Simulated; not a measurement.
System: Al₁₅CrP₁₆ (cell charge +1, with a compensating background) (cell with a defect).

```
Cr Al P
1.0
    -5.50734    5.50734   -5.50734
     5.50734   -5.50734   -5.50734
    -5.50734   -5.50734    5.50734
Cr Al P
1 15 16
Direct
  0.50000 0.25000 0.25000
  0.25250 0.25000 0.50259
  0.00000 0.25000 0.75000
  0.75259 0.00250 0.25000
  0.75259 0.25000 0.00250
  0.50000 0.00250 0.50259
  0.24741 0.99741 0.74991
  0.00000 0.75000 0.25000
  0.99991 0.99741 0.99741
  0.74750 0.75009 0.49750
  0.50000 0.75000 0.75000
  0.25250 0.50259 0.25000
  0.24741 0.74991 0.99741
  0.00009 0.49750 0.49750
  0.74750 0.49750 0.75009
  0.50000 0.50259 0.00250
  0.50000 0.00734 0.25000
  0.25008 0.00008 0.50131
  0.99877 0.99869 0.74877
  0.74992 0.75123 0.25000
  0.75131 0.00008 0.00008
  0.50000 0.75123 0.49992
  0.24869 0.74877 0.74877
  0.00123 0.49992 0.25000
  0.99877 0.74877 0.99869
  0.74266 0.49266 0.49266
  0.50000 0.49992 0.75123
  0.25734 0.25000 0.25000
  0.25008 0.50131 0.00008
  0.00123 0.25000 0.49992
  0.74992 0.25000 0.75123
  0.50000 0.25000 0.00734
```

Spin-polarised.

All numbers below come from an electronic-structure code, DFT PBE, scalar-relativistic, plane waves, PAW.

Predict the valence pseudo-density, electron localisation function and spin density between the atoms.

Cr–P (2.31 Å): ρ is about 0.6 e/Å³ halfway; the ELF peaks at about 0.90 in the valence shell of P, 0.8 Å from its nucleus, and is about 0.70 at the midpoint.
Al–P (2.39 Å): ρ at the midpoint is about 0.5 e/Å³; the ELF peaks at about 0.95 between the atoms; a shared electron pair.
Al–P (2.43 Å): ρ is about 0.47 e/Å³ halfway; the ELF peaks at about 0.95 between the atoms; a shared electron pair.
The largest spin moments sit on Cr: +2.0 μB in one cell of 32 atoms, with smaller moments on P (up to −0.05 μB): a single local moment. The cell of the calculation (32 atoms) carries 2.0 μB of net spin moment.

Metal or insulator at this level of theory?

It is gapped, with a Kohn–Sham gap of 0.99 eV at the computed k-points (the band edges may lie off the mesh, which would make the gap smaller).

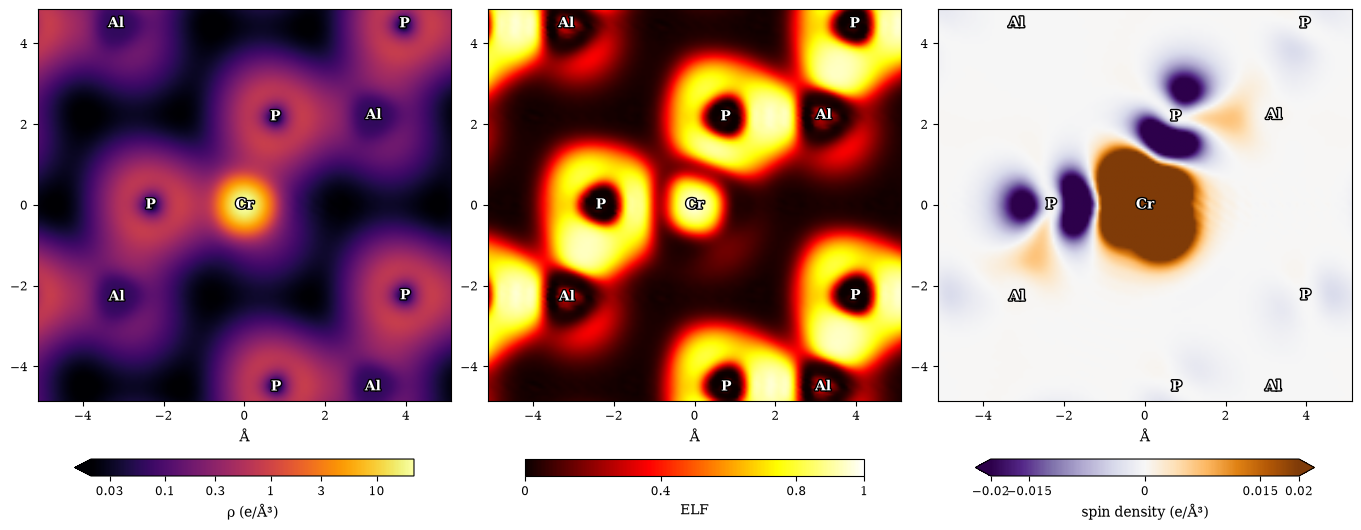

Computed valence pseudo-density, electron localisation function and spin density on the (101̄) plane of the calculation cell, in this order. 

In a PAW calculation such maps are meaningful between the atoms, not at the nuclei.

Cost: the PBE relaxation behind this (32 atoms in its input) needed 38 s of wall time on 4 threads of Arm Neoverse V1, with a peak memory of 1.6 GiB. Command: `dft run input.yaml --threads 4 --pin off --max-ram 6144MiB --backend cpu --events-out ev --progress --plain --runs-dir out`. The host was shared with other jobs. The program was a development build.
